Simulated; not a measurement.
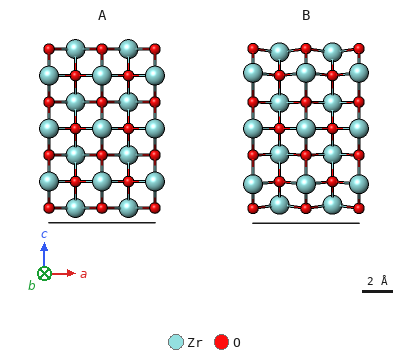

Two geometries of a slab of composition ZrO2 (cut from the Fm-3m phase), drawn at one scale. One is the start of a relaxation, the other its converged end. A ball-and-stick model of the 2 × 1 repeat of the cell, outlined in the plane, without the vacuum (origin shifted), seen along the b axis.

Theory: DFT r2SCAN, scalar-relativistic, plane waves, PAW. Set-up: plane-wave cutoff 500 eV; k-point mesh 7 × 5 × 1; occupations gaussian; smearing width 0.05 eV; no spin polarisation; dipole correction; atoms relaxed in a fixed cell; force threshold 0.02 eV/Å; at most 60 steps.

Question: Which of the two is the end point?

Answer: Structure B is the relaxed one. Case: (1 1 0) slab, atoms relaxed. The slab is the (1 1 0) face of ZrO2. The largest moves, 0.22 Å, are those of Zr atoms. Largest moves by element: Zr 0.22 Å, O 0.06 Å. The lattice vectors keep their values. Some distances before and after: Zr–Zr 3.599 → 3.412 Å, O–Zr 2.204 → 2.028 Å, Zr–Zr 3.599 → 3.436 Å, O–Zr 2.204 → 2.358 Å. Bond angles that change, for instance: O–Zr–O 180.0° → 166.8°, O–Zr–O 70.5° → 78.4°, O–Zr–O 109.5° → 116.3°. After 5 geometry steps the energy has fallen by 1.495 eV per cell of the calculation. Largest force component: 4.3 eV/Å at the start, 0.0023 eV/Å at the end. Cost: 3.5 min on 2 threads of Intel(R) Xeon(R) 6975P-C (Granite Rapids), on a shared host, peak memory 1.9 GiB.
